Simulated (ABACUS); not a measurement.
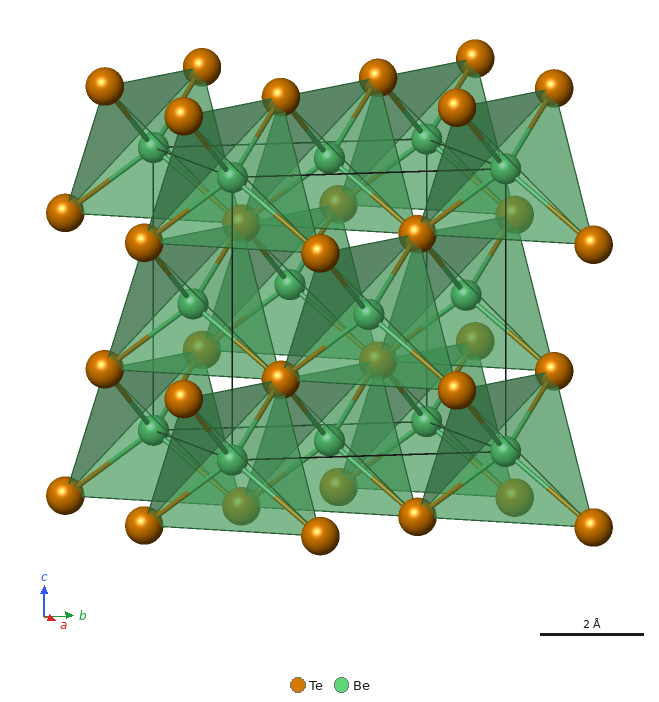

Fig. 1: The structure as given in the input (polyhedral view of the cell 4 times as large as that of the calculation, set on its symmetry axes, seen slightly off an axis; polyhedra are completed across the faces of the cell).

## BeTe: band-structure run

The run: band-structure run of BeTe (F-43m, 2 atoms in the cell). Method and program: Kohn-Sham DFT of a periodic cell, PBE, PseudoDojo NC SR 0.4.1 PBE standard, no spin polarisation (ABACUS 3.10.1).

The structure derives from an entry of the Crystallography Open Database. It belongs to a series of runs on one base structure; here: bands on the converged density.

The input:
```
INPUT_PARAMETERS
suffix              BeTe
calculation         nscf
basis_type          lcao
pseudo_dir          ./
orbital_dir         ./
symmetry            -1
dft_functional      pbe
ecutwfc             100.0
pseudo_rcut         10
nspin               1
nbands              20
ks_solver           genelpa
smearing_method     fd
smearing_sigma      0.00367493
scf_thr             1e-07
scf_nmax            100
mixing_type         broyden
mixing_beta         0.7
init_chg            file
out_band            1
```

File STRU:
```
ATOMIC_SPECIES
Te 127.6000 Te.upf
Be 9.0122 Be.upf

NUMERICAL_ORBITAL
Te_confined-atom_8au_3s3p3d1f.orb
Be_confined-atom_7au_4s2p1d.orb

LATTICE_CONSTANT
1.8897261246

LATTICE_VECTORS
0.0000000000 2.7700000000 2.7700000000
2.7700000000 0.0000000000 2.7700000000
2.7700000000 2.7700000000 0.0000000000

ATOMIC_POSITIONS
Direct

Te
0.0
1
0.2500000000 0.2500000000 0.2500000000 1 1 1

Be
0.0
1
0.0000000000 0.0000000000 0.0000000000 1 1 1
```

File KPT:
```
K_POINTS
12
Line
0.00000000 0.00000000 0.00000000 10 // G
0.50000000 0.00000000 0.50000000 10 // X
0.50000000 0.25000000 0.75000000 10 // W
0.37500000 0.37500000 0.75000000 10 // K
0.00000000 0.00000000 0.00000000 10 // G
0.50000000 0.50000000 0.50000000 10 // L
0.62500000 0.25000000 0.62500000 10 // U
0.50000000 0.25000000 0.75000000 10 // W
0.50000000 0.50000000 0.50000000 10 // L
0.37500000 0.37500000 0.75000000 1 // K
0.62500000 0.25000000 0.62500000 10 // U
0.50000000 0.00000000 0.50000000 1 // X
```

Run on 4 threads of Intel Xeon (Granite Rapids), 16 GiB of memory available, shared host.

Launch command:
```bash
OMP_NUM_THREADS=1 mpirun -np 4 abacus > log
```

Log:
```
ABACUS v3.10.1

               Atomic-orbital Based Ab-initio Computation at UStc

 ------------------------------------------------------------------------------------

 READING GENERAL INFORMATION
                           global_out_dir = OUT.BeTe/
                           global_in_card = INPUT
                               pseudo_dir = ./
                              orbital_dir = ./
                                    DSIZE = 4
                                    GSIZE = 1

 READING UNITCELL INFORMATION
                                    ntype = 2
                  lattice constant (Bohr) = 1.88973
              lattice constant (Angstrom) = 1

 READING ATOM TYPE 1
                               atom label = Te
                      L=0, number of zeta = 3
                      L=1, number of zeta = 3
                      L=2, number of zeta = 3
                      L=3, number of zeta = 1
             number of atom for this type = 1

 READING ATOM TYPE 2
                               atom label = Be
                      L=0, number of zeta = 4
                      L=1, number of zeta = 2
                      L=2, number of zeta = 1
             number of atom for this type = 1

                        TOTAL ATOM NUMBER = 2
DIRECT COORDINATES
    atom                   x                   y                   z     mag                  vx                  vy                  vz
taud_Te1            0.2500000000        0.2500000000        0.2500000000  0.0000        0.0000000000        0.0000000000        0.0000000000
taud_Be1            0.0000000000        0.0000000000        0.0000000000  0.0000        0.0000000000        0.0000000000        0.0000000000

                          Volume (Bohr^3) = 286.857
                             Volume (A^3) = 42.5078

 Lattice vectors: (Cartesian coordinate: in unit of a_0)
                   +0               +2.77               +2.77
                +2.77                  +0               +2.77
                +2.77               +2.77                  +0
 Reciprocal vectors: (Cartesian coordinate: in unit of 2 pi/a_0)
            -0.180505           +0.180505           +0.180505
            +0.180505           -0.180505           +0.180505
            +0.180505           +0.180505           -0.180505
 The esolver type has been set to : ksdft_lcao

                PAO radial cut off (Bohr) = 10

 Read in pseudopotential file is Te.upf
                     pseudopotential type = NC
          exchange-correlation functional = PBE
                 nonlocal core correction = 1
                        valence electrons = 16
                                     lmax = 2
                           number of zeta = 3
                     number of projectors = 6
                           L of projector = 0
                           L of projector = 0
                           L of projector = 1
                           L of projector = 1
                           L of projector = 2
                           L of projector = 2
                PAO radial cut off (Bohr) = 10

 Read in pseudopotential file is Be.upf
                     pseudopotential type = NC
          exchange-correlation functional = PBE
                 nonlocal core correction = 0
                        valence electrons = 4
                                     lmax = 1
                           number of zeta = 2
                     number of projectors = 4
                           L of projector = 0
                           L of projector = 0
                           L of projector = 1
                           L of projector = 1
     initial pseudo atomic orbital number = 11

 SETUP THE ELECTRONS NUMBER
            electron number of element Te = 16
      total electron number of element Te = 16
            electron number of element Be = 4
      total electron number of element Be = 4
            AUTOSET number of electrons:  = 20
                           occupied bands = 10
                                   NLOCAL = 49
                                   NBANDS = 20
                                   NBANDS = 20
                                   NLOCAL = 49

%%%%%%%%%%%%%%%%%%%%%%%%%%%%%%%%%%%%%%%%%%%%%%%%%%%%%%%%%%%%%%%%%%%%%%%%%%%%%%%%%%%%%%%%%%%%%%%%%%%%%%%%%%
 Warning: the number of valence electrons in pseudopotential > 6 for Te: [Kr] 4d10 5s2 5p4
 Warning: the number of valence electrons in pseudopotential > 2 for Be: [He] 2s2
 Pseudopotentials with additional electrons can yield (more) accurate outcomes, but may be less efficient.
 If you're confident that your chosen pseudopotential is appropriate, you can safely ignore this warning.
%%%%%%%%%%%%%%%%%%%%%%%%%%%%%%%%%%%%%%%%%%%%%%%%%%%%%%%%%%%%%%%%%%%%%%%%%%%%%%%%%%%%%%%%%%%%%%%%%%%%%%%%%%

 SETUP THE PLANE WAVE BASIS
 energy cutoff for charge/potential (unit:Ry) = 400
            fft grid for charge/potential = [ 48, 48, 48 ]
                        fft grid division = [ 4, 4, 4 ]
        big fft grid for charge/potential = [ 12, 12, 12 ]
                                     nbxx = 432
                                     nrxx = 27648

 SETUP PLANE WAVES FOR CHARGE/POTENTIAL
                    number of plane waves = 38781
                         number of sticks = 1507

 PARALLEL PW FOR CHARGE/POTENTIAL
     PROC   COLUMNS(POT)             PW
        1            377           9697
        2            376           9693
        3            377           9695
        4            377           9696
 --------------- sum -------------------
        4           1507          38781
                            number of |g| = 372
                                  max |g| = 36.1011
                                  min |g| = 0.0977466

----------- Double Check Mixing Parameters Begin ------------
mixing_type: broyden
mixing_beta: 0.7
mixing_gg0: 1
mixing_gg0_min: 0.1
mixing_ndim: 8
----------- Double Check Mixing Parameters End ------------

 SETUP K-POINTS
                                    nspin = 1
                                   nkstot = 102
K-POINTS DIRECT COORDINATES
 KPOINTS    DIRECT_X    DIRECT_Y    DIRECT_Z  WEIGHT
       1  0.00000000  0.00000000  0.00000000  1.0000
       2  0.05000000  0.00000000  0.05000000  1.0000
       3  0.10000000  0.00000000  0.10000000  1.0000
       4  0.15000000  0.00000000  0.15000000  1.0000
       5  0.20000000  0.00000000  0.20000000  1.0000
       6  0.25000000  0.00000000  0.25000000  1.0000
       7  0.30000000  0.00000000  0.30000000  1.0000
       8  0.35000000  0.00000000  0.35000000  1.0000
       9  0.40000000  0.00000000  0.40000000  1.0000
      10  0.45000000  0.00000000  0.45000000  1.0000
      11  0.50000000  0.00000000  0.50000000  1.0000
      12  0.50000000  0.02500000  0.52500000  1.0000
      13  0.50000000  0.05000000  0.55000000  1.0000
      14  0.50000000  0.07500000  0.57500000  1.0000
      15  0.50000000  0.10000000  0.60000000  1.0000
      16  0.50000000  0.12500000  0.62500000  1.0000
      17  0.50000000  0.15000000  0.65000000  1.0000
      18  0.50000000  0.17500000  0.67500000  1.0000
      19  0.50000000  0.20000000  0.70000000  1.0000
      20  0.50000000  0.22500000  0.72500000  1.0000
      21  0.50000000  0.25000000  0.75000000  1.0000
      22  0.48750000  0.26250000  0.75000000  1.0000
      23  0.47500000  0.27500000  0.75000000  1.0000
      24  0.46250000  0.28750000  0.75000000  1.0000
      25  0.45000000  0.30000000  0.75000000  1.0000
      26  0.43750000  0.31250000  0.75000000  1.0000
      27  0.42500000  0.32500000  0.75000000  1.0000
      28  0.41250000  0.33750000  0.75000000  1.0000
      29  0.40000000  0.35000000  0.75000000  1.0000
      30  0.38750000  0.36250000  0.75000000  1.0000
[... 72 further k points ...]

           k-point number in this process = 102
       minimum distributed K point number = 102

[... K-POINTS CARTESIAN COORDINATES: 102 rows ...]

[... K-POINTS DIRECT COORDINATES: 102 rows ...]

 SETUP PLANE WAVES FOR WAVE FUNCTIONS
     energy cutoff for wavefunc (unit:Ry) = 100
              fft grid for wave functions = [ 48, 48, 48 ]
                    number of plane waves = 5961
                         number of sticks = 433

 PARALLEL PW FOR WAVE FUNCTIONS
     PROC   COLUMNS(POT)             PW
        1            109           1492
        2            108           1489
        3            108           1489
        4            108           1491
 --------------- sum -------------------
        4            433           5961

 SET NONLOCAL PSEUDOPOTENTIAL PROJECTORS
 SET NONLOCAL PSEUDOPOTENTIAL PROJECTORS
 max number of nonlocal projetors among all species is 6

 -------------------------------------------
 NONSELF-CONSISTENT
 -------------------------------------------

 SETUP SEARCHING RADIUS FOR PROGRAM TO SEARCH ADJACENT ATOMS
                  longest orb rcut (Bohr) = 8
   longest nonlocal projector rcut (Bohr) = 2.3
                     search radius (Bohr) = 20.6
              searching radius is (Bohr)) = 20.6
         searching radius unit is (Bohr)) = 1.89
                         PeriodicBoundary = 1
                        Radius(unit:lat0) = 10.9
                                   glayer = [ 5, 5, 5 ]
                             glayer_minus = [ 4, 4, 4 ]

Find the coordinate range of the input atom(unit:lat0).
                                  min_tau = [ -22.2, -22.2, -22.2 ]
                                  max_tau = [ 23.5, 23.5, 23.5 ]
                                BoxNumber = [ 9, 9, 9 ]

 SETUP EXTENDED REAL SPACE GRID FOR GRID INTEGRATION
                          real space grid = [ 48, 48, 48 ]
                 big cell numbers in grid = [ 12, 12, 12 ]
             meshcell numbers in big cell = [ 4, 4, 4 ]
                        extended fft grid = [ 16, 16, 16 ]
                dimension of extened grid = [ 45, 45, 45 ]
                            UnitCellTotal = 125
              Atom number in sub-FFT-grid = 2
    Local orbitals number in sub-FFT-grid = 49
                                ParaV.nnr = 46383
                                 init_chg = file
 try to read charge from file
 Read in the charge density: OUT.BeTe//BeTe-CHARGE-DENSITY.restart

 LCAO ALGORITHM --------------- ION=   1  ELEC=   1--------------------------------
[... levels at 102 k points of this process ...]

 Density error is 0.00000000000
----------------------------------------------------------
     Energy           Rydberg                 eV
----------------------------------------------------------
 E_KohnSham     -237.6923142422      -3233.9698445002
 E_KS(sigma->0) -237.6923142421      -3233.9698444994
 E_Harris       -237.6923142422      -3233.9698445002
 E_band         -32.0911242259       -436.6221446980
 E_one_elec     -113.5515830876      -1544.9485469118
 E_Hartree      58.9566596650        802.1465064905
 E_xc           -54.1720281018       -737.0482544009
 E_Ewald        -128.9253627176      -1754.1195496764
 E_entropy(-TS) -0.0000000001        -0.0000000016
 E_descf        0.0000000000         0.0000000000
 E_exx          0.0000000000         0.0000000000
 E_Fermi        0.6905045330         9.3947961431
----------------------------------------------------------

 charge density convergence is achieved
 final etot is -3233.9698445 eV
 EFERMI = 9.3947961431 eV

 STATE ENERGY(eV) AND OCCUPATIONS    NSPIN == 1
 1/102 kpoint (Cartesian) = 0.0000 0.0000 0.0000 (1227 pws)
       1       -91.9024      0.0196078
       2       -27.9506      0.0196078
       3       -27.9506      0.0196078
       4       -27.9506      0.0196078
       5       -27.9331      0.0196078
       6       -27.9331      0.0196078
       7       -4.19700      0.0196078
       8        8.44292      0.0196078
       9        8.44292      0.0196078
      10        8.44292      0.0196078
      11        12.0521    1.62595e-25
      12        12.0521    1.62595e-25
      13        12.0521    1.62595e-25
      14        12.7226    2.43907e-31
      15        17.3833    8.03708e-72
      16        19.0228    4.61888e-86
      17        19.0228    4.61888e-86
      18        20.5670        0.00000
      19        20.5670        0.00000
      20        20.5670        0.00000

 2/102 kpoint (Cartesian) = 0.0000 0.018051 0.0000 (1221 pws)
       1       -91.9024      0.0196078
       2       -27.9507      0.0196078
       3       -27.9504      0.0196078
       4       -27.9504      0.0196078
       5       -27.9331      0.0196078
       6       -27.9330      0.0196078
       7       -4.16282      0.0196078
       8        8.22113      0.0196078
       9        8.29873      0.0196078
      10        8.29873      0.0196078
      11        11.9687    8.63254e-25
      12        12.2501    3.10158e-27
      13        12.2501    3.10158e-27
      14        12.9628    1.99919e-33
      15        17.4739    1.31187e-72
      16        18.3693    2.19083e-80
      17        19.0666    1.92381e-86
      18        20.6619        0.00000
      19        20.6619        0.00000
      20        21.2123        0.00000

 3/102 kpoint (Cartesian) = 0.0000 0.036101 0.0000 (1213 pws)
       1       -91.9024      0.0196078
       2       -27.9508      0.0196078
       3       -27.9499      0.0196078
       4       -27.9499      0.0196078
       5       -27.9333      0.0196078
       6       -27.9327      0.0196078
       7       -4.06127      0.0196078
       8        7.66851      0.0196078
       9        7.94293      0.0196078
      10        7.94293      0.0196078
      11        11.7767    4.01537e-23
      12        12.7656    1.03277e-31
      13        12.7656    1.03277e-31
      14        13.4835    6.00507e-38
      15        17.2097    2.59072e-70
      16        17.9811    5.16071e-77
      17        19.1979    1.39320e-87
      18        20.9527        0.00000
      19        20.9527        0.00000
      20        22.1579        0.00000

 4/102 kpoint (Cartesian) = 0.0000 0.054152 0.0000 (1212 pws)
       1       -91.9024      0.0196078
       2       -27.9510      0.0196078
       3       -27.9490      0.0196078
       4       -27.9490      0.0196078
       5       -27.9336      0.0196078
       6       -27.9324      0.0196078
       7       -3.89539      0.0196078
       8        6.96015      0.0196078
       9        7.50076      0.0196078
      10        7.50076      0.0196078
      11        11.5280    5.80073e-21
      12        13.4686    8.08142e-38
      13        13.4686    8.08142e-38
      14        13.8634    3.01271e-41
      15        16.6306    2.77098e-65
      16        18.4666    3.13047e-81
      17        19.4166        0.00000
      18        21.4569        0.00000
      19        21.4569        0.00000
      20        23.0194        0.00000

 5/102 kpoint (Cartesian) = 0.0000 0.072202 0.0000 (1215 pws)
       1       -91.9024      0.0196078
       2       -27.9512      0.0196078
       3       -27.9478      0.0196078
       4       -27.9478      0.0196078
       5       -27.9339      0.0196078
       6       -27.9319      0.0196078
       7       -3.67086      0.0196078
       8        6.20060      0.0196078
       9        7.05236      0.0196078
      10        7.05236      0.0196078
      11        11.2594    1.24845e-18
      12        13.6308    3.15162e-39
      13        14.2717    8.55176e-45
      14        14.2717    8.55176e-45
      15        16.8254    5.64048e-67
      16        19.1240    6.10923e-87
      17        19.7238        0.00000
      18        22.1969        0.00000
      19        22.1969        0.00000
      20        23.8474        0.00000

 6/102 kpoint (Cartesian) = 0.0000 0.090253 0.0000 (1213 pws)
       1       -91.9024      0.0196078
       2       -27.9515      0.0196078
       3       -27.9466      0.0196078
       4       -27.9466      0.0196078
       5       -27.9343      0.0196078
       6       -27.9314      0.0196078
       7       -3.39713      0.0196078
       8        5.44350      0.0196078
       9        6.63904      0.0196078
      10        6.63904      0.0196078
      11        10.9997    2.24926e-16
      12        12.9996    9.57969e-34
      13        15.1245    3.35014e-52
      14        15.1245    3.35014e-52
      15        17.5707    1.89330e-73
      16        19.8621        0.00000
      17        20.1217        0.00000
      18        23.1817        0.00000
      19        23.1817        0.00000
      20        24.7200        0.00000

[... levels at 96 further k points ...]

 --------------------------------------------
 !FINAL_ETOT_IS -3233.969844500179 eV
 --------------------------------------------

 Output bands in file: OUT.BeTe/BANDS_1.dat
```

Standard output:
```
ABACUS v3.10.1

               Atomic-orbital Based Ab-initio Computation at UStc

%%%%%%%%%%%%%%%%%%%%%%%%%%%%%%%%%%%%%%%%%%%%%%%%%%%%%%%%%%%%%%%%%%%%%%%%%%%%%%%%%%%%%%%%%%%%%%%%%%%%%%%%%
 Warning: the number of valence electrons in pseudopotential > 6 for Te: [Kr] 4d10 5s2 5p4
 Warning: the number of valence electrons in pseudopotential > 2 for Be: [He] 2s2
 Pseudopotentials with additional electrons can yield (more) accurate outcomes, but may be less efficient.
 If you're confident that your chosen pseudopotential is appropriate, you can safely ignore this warning.
%%%%%%%%%%%%%%%%%%%%%%%%%%%%%%%%%%%%%%%%%%%%%%%%%%%%%%%%%%%%%%%%%%%%%%%%%%%%%%%%%%%%%%%%%%%%%%%%%%%%%%%%%

 UNIFORM GRID DIM        : 48 * 48 * 48
 UNIFORM GRID DIM(BIG)   : 12 * 12 * 12
 ---------------------------------------------------------
 ---------------------------------------------------------
 SPIN    KPOINTS         PROCESSORS  THREADS     NBASE
 1       102             4           4           49
 ---------------------------------------------------------
 Use Systematically Improvable Atomic bases
 ---------------------------------------------------------
 ELEMENT ORBITALS        NBASE       NATOM       XC
 Te      3s3p3d1f-8au    34          1
 Be      4s2p1d-7au      15          1
 ---------------------------------------------------------
 Initial plane wave basis and FFT box
 ---------------------------------------------------------
 -------------------------------------------
 NONSELF-CONSISTENT :
 -------------------------------------------
 START CHARGE      : file
 ITER       ETOT/eV          EDIFF/eV         DRHO     TIME/s
 GE1     -3.23396984e+03   0.00000000e+00   0.0000e+00   0.40
```

Results in brief:

```tsv
quantity	value
outcome	converged
space group (tolerance 0.01 Å)	F-43m (216)
electrons treated	20
Fermi energy of the self-consistent step	9.370 eV
gap on the band path	1.87 eV
wall time	0.82 s (CPU time 2.9 s)
peak memory	0.44 GiB
```

Remarks:

Points of doubt noted for this run: home made orbitals.
